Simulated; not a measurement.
# Single-point calculation of Al16Ga15AsN32 (charge +1) (part 2 of 3)

Al16Ga15AsN32 (defect cell, 64 atoms in the cell, total charge +1); DFT PBE, scalar-relativistic, plane waves, PAW, spin-polarised; cutoff 420 eV, 2×2×2 k-mesh, Gaussian smearing of 0.05 eV, collinear spins. The structure derives from a Materials Project entry.

**Output, continued**
```
  k-point 1 ↑: bands = ["-27.6724", "-27.6658", "-27.6642", "-27.6639", "-27.6550", "-7.3139", "-6.7543", "-6.3689", "-6.2899", "-6.2865", ... 63 levels left out ..., "-4.2609", "-4.2540", "-4.2486", "-4.2478", "-4.2467", "-4.2465", "-4.2424", "-4.2310", "-4.2179", "-4.2104", "-4.1989", "-4.1848", "-4.1657", "-4.1557", "-3.9673", "-3.9502", "-3.9491", "-3.8952", "-3.8593", "-3.7045", "-3.6892", "-3.6767", "-3.6758", "-3.6724", "-3.5810", "-3.4973", "-3.4507", "-3.4096", "-3.4094",
      "-3.3126", "-3.3121", "-3.1047", "-3.1039", "-2.9720", "-2.9150", "-2.9138", "-2.9099", "-2.8944", "-2.8937", "-0.8399", "2.1108", "2.3666", "2.3866", "2.6069", "2.7197", "2.7224", "2.8418", "2.8865", "2.9961", "2.9975", "3.2382", "3.2401", "3.3139", "3.5390", "3.5862", "3.6194", "3.6214", "3.6684", "3.6702", "3.7285", "3.7366", "3.7437", "3.7466", "3.8961", "3.9683", "4.5565", "4.6176", "4.6204", "4.8380",
      "4.8686", "5.0905", "5.0945", "5.1520", "5.2198", "5.2207", "5.2731", "5.3962", "5.4241", "5.5330", "5.5339", "5.5487", "5.5973", "5.6034", "5.6044", "5.6126", "5.6189", "5.6540", "5.6559", "5.6639", "5.8072", "5.8114", "5.8126", "5.8582", "6.2723", "6.3290", "6.3307", "6.4735", "6.4749", "6.6395", "6.6403", "6.6582", "6.8791", "6.8842", "6.8851", "6.9534", "7.0547", "7.1035", "7.1045", "7.1394",
      "7.1799", "7.2076", "7.2109", "7.2363", "7.2994", "7.3066", "7.3739", "7.4647", "7.5416", "7.5429", "7.5729", "7.5829", "7.5862", "7.6215", "7.6681", "7.6705", "7.8720", "7.8929", "7.9239", "7.9263", "7.9699", "7.9707", "8.0944", "8.0957", "8.1985", "8.1987", "9.7583", "11.6094", "11.7528", "11.7624", "12.5826", "12.9718", "13.0857", "13.1978", "13.1988", "13.5050", "13.5076", "13.7857", "13.8081", "13.8520",
      "14.2348", "14.2367", "14.5253", "14.6598", "14.6961", "14.7852", "14.9409", "14.9425", "15.1020", "15.3247", "15.4927", "15.4952", "15.5186", "15.7200", "15.7240", "15.7263", "15.7666", "15.7688", "16.1133", "16.1182", "16.1268", "16.1942", "16.1986", "16.2743", "16.3210", "16.3682", "16.4864", "16.4885", "16.5306", "16.5980", "16.6700", "16.7563", "16.7574", "16.8684", "16.8700", "16.9711", "16.9721", "17.0216", "17.0588", "17.0960",
      "17.1166", "17.1616", "17.4808", "17.7542", "18.0603", "18.0625", "18.2487", "18.3158", "18.3961", "18.6300", "18.6475"]
  k-point 2 ↑: bands = ["-27.6724", "-27.6658", "-27.6642", "-27.6639", "-27.6550", "-7.2912", "-6.6932", "-6.4252", "-6.4121", "-6.2061", ... 63 levels left out ..., "-4.2629", "-4.2622", "-4.2560", "-4.2506", "-4.2460", "-4.2455", "-4.2402", "-4.2394", "-4.2189", "-4.2129", "-4.2041", "-4.1869", "-4.1861", "-4.1803", "-4.0912", "-4.0007", "-3.9001", "-3.8872", "-3.8487", "-3.8366", "-3.7897", "-3.7793", "-3.5220", "-3.4529", "-3.4483", "-3.3933", "-3.2905", "-3.2744", "-3.2694",
      "-3.2026", "-3.1973", "-3.1377", "-3.1303", "-3.1256", "-3.1149", "-3.0963", "-3.0063", "-2.9190", "-2.9179", "-0.8173", "2.2432", "2.3610", "2.4190", "2.5335", "2.7798", "2.9437", "2.9683", "3.0089", "3.0237", "3.0707", "3.0879", "3.1601", "3.1629", "3.2021", "3.2072", "3.2148", "3.3490", "3.6620", "3.6756", "3.7978", "3.8473", "3.8716", "4.0251", "4.0956", "4.1802", "4.2583", "4.2949", "4.3509", "4.3898",
      "4.6204", "4.8891", "4.9577", "5.0844", "5.1243", "5.1836", "5.3232", "5.3437", "5.3748", "5.3842", "5.4653", "5.5894", "5.7374", "5.7936", "5.9781", "6.0163", "6.0600", "6.1434", "6.1530", "6.1953", "6.2667", "6.2945", "6.3958", "6.4191", "6.4221", "6.4402", "6.5198", "6.5466", "6.5580", "6.5949", "6.6268", "6.6601", "6.7154", "6.7771", "6.7905", "6.8255", "6.8342", "6.8547", "6.9412", "6.9796",
      "7.0100", "7.0132", "7.0781", "7.0860", "7.1240", "7.1332", "7.1624", "7.2282", "7.4179", "7.4412", "7.4529", "7.5206", "7.5738", "7.5922", "7.5997", "7.6444", "7.7282", "7.7914", "7.8136", "7.8498", "7.9467", "7.9973", "8.1212", "8.1742", "8.1971", "8.2865", "9.7730", "11.6470", "11.7502", "12.1215", "12.9456", "12.9599", "13.0643", "13.2105", "13.4062", "13.7138", "13.7200", "13.8257", "14.1813", "14.1829",
      "14.3956", "14.4018", "14.4338", "14.4420", "14.5080", "14.5363", "14.5582", "14.5906", "14.6749", "14.7489", "14.9125", "14.9810", "15.1176", "15.1596", "15.2700", "15.4479", "15.4728", "15.6749", "15.7882", "15.8298", "15.8780", "16.1222", "16.1653", "16.1799", "16.2938", "16.3945", "16.4768", "16.6848", "16.7685", "16.7798", "16.8358", "16.9206", "16.9936", "17.0548", "17.0794", "17.1616", "17.2175", "17.2490", "17.4709", "17.5405",
      "17.6646", "17.7317", "17.9147", "17.9320", "17.9943", "18.0377", "18.1807", "18.2922", "18.4430", "18.5654", "18.6270"]
  k-point 7 ↓: bands = ["-27.6249", "-27.6199", "-27.6185", "-27.6164", "-27.6095", "-7.0658", "-6.5141", "-6.3888", "-6.3794", "-6.3143", ... 63 levels left out ..., "-4.2843", "-4.2482", "-4.2459", "-4.2347", "-4.2293", "-4.2276", "-4.2167", "-4.2161", "-4.2084", "-4.2078", "-4.2047", "-4.2009", "-4.1981", "-4.1980", "-4.1976", "-4.0053", "-3.9938", "-3.9306", "-3.6349", "-3.6322", "-3.5900", "-3.4188", "-3.4032", "-3.3767", "-3.3637", "-3.3513", "-3.3332", "-3.2989", "-3.2929",
      "-3.2871", "-3.2812", "-3.2801", "-3.2198", "-3.1361", "-3.1106", "-3.0675", "-3.0570", "-3.0532", "-3.0272", "-0.6399", "2.3547", "2.3755", "2.6755", "2.7863", "2.8103", "2.8745", "2.8906", "3.0023", "3.0447", "3.0952", "3.1304", "3.1414", "3.1911", "3.2004", "3.2396", "3.3290", "3.3759", "3.3992", "3.4658", "3.5407", "3.5659", "3.8543", "3.9196", "4.0185", "4.0343", "4.4184", "4.4249", "4.7023", "4.7771",
      "4.8474", "4.9033", "5.1034", "5.2536", "5.3925", "5.5325", "5.5367", "5.5948", "5.6528", "5.6973", "5.7603", "5.7636", "5.7697", "5.8387", "5.8830", "5.8852", "5.8919", "5.8984", "5.9419", "5.9459", "5.9531", "5.9852", "6.0525", "6.1117", "6.3083", "6.3719", "6.4427", "6.4685", "6.5833", "6.6267", "6.7066", "6.7544", "6.8122", "6.8504", "6.8896", "6.8954", "6.9098", "6.9154", "6.9322", "6.9778",
      "7.0227", "7.0535", "7.0682", "7.0764", "7.0851", "7.1183", "7.2256", "7.2335", "7.2834", "7.2896", "7.3977", "7.5220", "7.6123", "7.6145", "7.6414", "7.7691", "7.9713", "7.9856", "8.0615", "8.0894", "8.1269", "8.1307", "8.1824", "8.2186", "8.3698", "8.3988", "10.2003", "11.9496", "12.0346", "12.2585", "13.3847", "13.5412", "13.5869", "13.6419", "13.6683", "13.6710", "13.7904", "13.8284", "13.8331", "13.8841",
      "13.9891", "14.0082", "14.0592", "14.0845", "14.2778", "14.2930", "14.3174", "14.3349", "14.3419", "14.3720", "14.3810", "14.4136", "14.8295", "14.9358", "14.9519", "15.1755", "15.2578", "15.4601", "15.6882", "15.7555", "15.9573", "16.0510", "16.2652", "16.2790", "16.4041", "16.5364", "16.6079", "16.6574", "16.7584", "16.7836", "16.8187", "16.9628", "17.0155", "17.1088", "17.1258", "17.1387", "17.2750", "17.4988", "17.6363", "17.8071",
      "17.9419", "17.9635", "18.0453", "18.0969", "18.3208", "18.3283", "18.4654", "18.5918", "18.7657", "18.8467", "18.8776"]
--- Löwdin populations: 64 sites ---
  site symbol       q [e]    m [muB]
     0     Al      1.8937    -0.0013
     1     Al      1.8945    -0.0017
     2     Al      1.8933    -0.0011
     3     Al      1.8935    -0.0014
     4     Al      1.8825    -0.0003
     5     Al      1.8826    -0.0002
     6     Al      1.8824    -0.0003
     7     Al      1.8823    -0.0003
     8     Al      1.8825    -0.0002
     9     Al      1.8826    -0.0002
    10     Al      1.8825    -0.0003
    11     Al      1.8823    -0.0003
    12     Al      1.8931    -0.0011
    13     Al      1.8939    -0.0016
    14     Al      1.8936    -0.0011
    15     Al      1.8944    -0.0016
    16     As     13.9359     0.1244
    17     Ga     12.2553    -0.0004
    18     Ga     12.2554    -0.0004
    19     Ga     12.2632     0.0002
    20     Ga     12.2537     0.0051
    21     Ga     12.2636     0.0002
    22     Ga     12.2553    -0.0004
    23     Ga     12.2672    -0.0026
    24     Ga     12.2554    -0.0004
    25     Ga     12.2665    -0.0021
    26     Ga     12.2605     0.0001
    27     Ga     12.2526     0.0028
    28     Ga     12.2609     0.0001
    29     Ga     12.2679    -0.0029
    30     Ga     12.2668    -0.0023
    31     Ga     12.2538     0.0051
    32      N      5.8667     0.0074
    33      N      5.8031     0.2028
    34      N      5.8670     0.0089
    35      N      5.8636    -0.0008
    36      N      5.8674    -0.0004
    37      N      5.8636     0.0072
    38      N      5.8640     0.0004
    39      N      5.8632    -0.0009
    40      N      5.8635    -0.0008
    41      N      5.8675    -0.0004
    42      N      5.8635     0.0072
    43      N      5.8640     0.0004
    44      N      5.8628    -0.0010
    45      N      5.8669     0.0085
    46      N      5.8016     0.1918
    47      N      5.8667     0.0076
    48      N      5.8667     0.0084
    49      N      5.8669     0.0077
    50      N      5.8631    -0.0009
    51      N      5.8636    -0.0009
    52      N      5.8005     0.1789
    53      N      5.8639     0.0004
    54      N      5.8634     0.0071
    55      N      5.8668    -0.0005
    56      N      5.8640     0.0004
    57      N      5.8634     0.0070
    58      N      5.8670    -0.0004
    59      N      5.8033     0.2139
    60      N      5.8632    -0.0009
    61      N      5.8634    -0.0008
    62      N      5.8672     0.0088
    63      N      5.8664     0.0074
  spilling = 0.003665 (of n_electrons = 417.000000)
--- Bader charges: 64 sites ---
  site symbol  charge [e]  shift [e]    m [muB]
     0     Al      2.4341     0.0014     0.0002
     1     Al      2.4343     0.0014     0.0001
     2     Al      2.4345     0.0014     0.0004
     3     Al      2.4347     0.0014     0.0004
     4     Al      2.4339     0.0013     0.0000
     5     Al      2.4340     0.0013     0.0000
     6     Al      2.4339     0.0013     0.0000
     7     Al      2.4341     0.0013     0.0000
     8     Al      2.4339     0.0013     0.0000
     9     Al      2.4340     0.0013     0.0000
    10     Al      2.4339     0.0013     0.0000
    11     Al      2.4340     0.0013     0.0000
    12     Al      2.4348     0.0014     0.0005
    13     Al      2.4346     0.0014     0.0003
    14     Al      2.4342     0.0014     0.0003
    15     Al      2.4342     0.0014     0.0001
    16     As      1.2738     0.0011     0.1169
    17     Ga      1.5471     0.0119    -0.0001
    18     Ga      1.5470     0.0119     0.0000
    19     Ga      1.5416     0.0118     0.0001
    20     Ga      1.5559     0.0130     0.0046
    21     Ga      1.5411     0.0118     0.0001
    22     Ga      1.5472     0.0119     0.0000
    23     Ga      1.5490     0.0122     0.0000
    24     Ga      1.5469     0.0119     0.0000
    25     Ga      1.5491     0.0121     0.0002
    26     Ga      1.5433     0.0118     0.0001
    27     Ga      1.5550     0.0128     0.0025
    28     Ga      1.5428     0.0118     0.0001
    29     Ga      1.5484     0.0122    -0.0002
    30     Ga      1.5492     0.0122     0.0001
    31     Ga      1.5558     0.0130     0.0046
    32      N     -1.9765     0.0055     0.0088
    33      N     -1.7854     0.0027     0.1981
    34      N     -1.9764     0.0056     0.0106
    35      N     -1.9727     0.0053    -0.0011
    36      N     -1.9822     0.0052    -0.0006
    37      N     -1.9713     0.0056     0.0078
    38      N     -1.9743     0.0053     0.0004
    39      N     -1.9725     0.0053    -0.0012
    40      N     -1.9726     0.0053    -0.0011
    41      N     -1.9821     0.0052    -0.0007
    42      N     -1.9710     0.0056     0.0078
    43      N     -1.9745     0.0053     0.0004
    44      N     -1.9723     0.0053    -0.0013
    45      N     -1.9764     0.0055     0.0102
    46      N     -1.7848     0.0028     0.1879
    47      N     -1.9763     0.0055     0.0091
    48      N     -1.9762     0.0055     0.0100
    49      N     -1.9767     0.0055     0.0093
    50      N     -1.9727     0.0053    -0.0013
    51      N     -1.9728     0.0053    -0.0011
    52      N     -1.7852     0.0029     0.1759
    53      N     -1.9745     0.0053     0.0004
    54      N     -1.9708     0.0055     0.0077
    55      N     -1.9814     0.0052    -0.0007
    56      N     -1.9743     0.0053     0.0004
    57      N     -1.9710     0.0056     0.0077
    58      N     -1.9817     0.0052    -0.0006
    59      N     -1.7837     0.0026     0.2084
    60      N     -1.9724     0.0053    -0.0012
    61      N     -1.9726     0.0053    -0.0011
    62      N     -1.9768     0.0056     0.0105
    63      N     -1.9762     0.0055     0.0089
  estimated error of the sums over rays = 6.1e-4 e
```

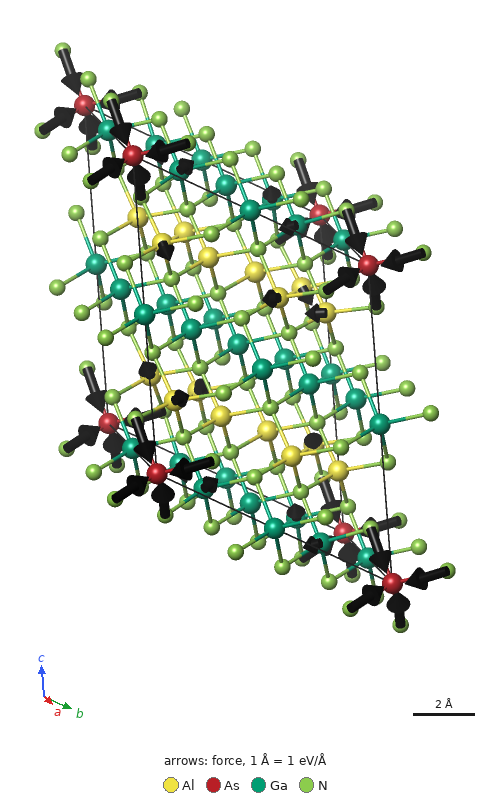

Figure 1. Forces on the atoms as black arrows (ball-and-stick view of the cell of the calculation, seen slightly off an axis; bonded neighbours outside the cell are drawn too); the smallest are left out. The largest act on N53 (1.69 eV/Å); N34, N47, N60 (1.68 eV/Å); Al4, Al13 (0.76 eV/Å); Al2 (0.75 eV/Å), among others. Atoms are counted from 1 in the order of the input and aren't labelled in the picture. The geometry is not a stationary point of this energy.

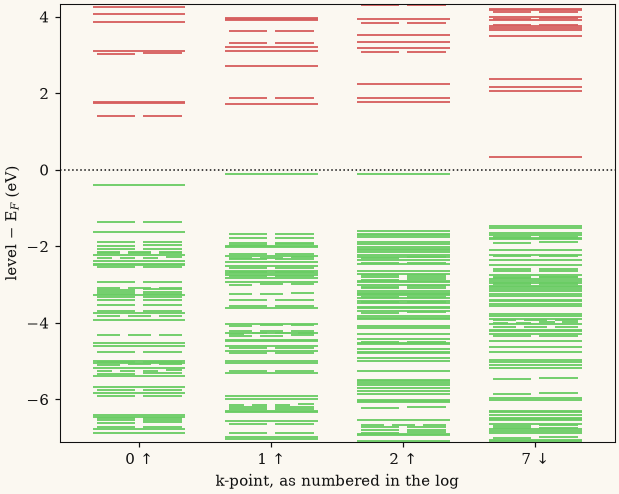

Figure 2. Kohn–Sham levels near the Fermi level (dotted) at the few k-points that the log prints; levels within 0.02 eV of each other stand side by side. Among these points the highest filled and lowest empty levels are 0.43 eV apart; the gap on the full mesh, 0.20 eV, has an edge at a point that isn't printed.

The run was set up as follows.

The run behind this (64 atoms in its input) needed 3 min of wall time on 8 threads of Arm Neoverse V1, with a peak memory of 7.3 GiB. Launch command: `dft run input.yaml --threads 8 --pin off --max-ram 16384MiB --backend cpu --events-out ev --progress --plain --runs-dir out`. The host was shared, so the time is rough. The program was a development build.
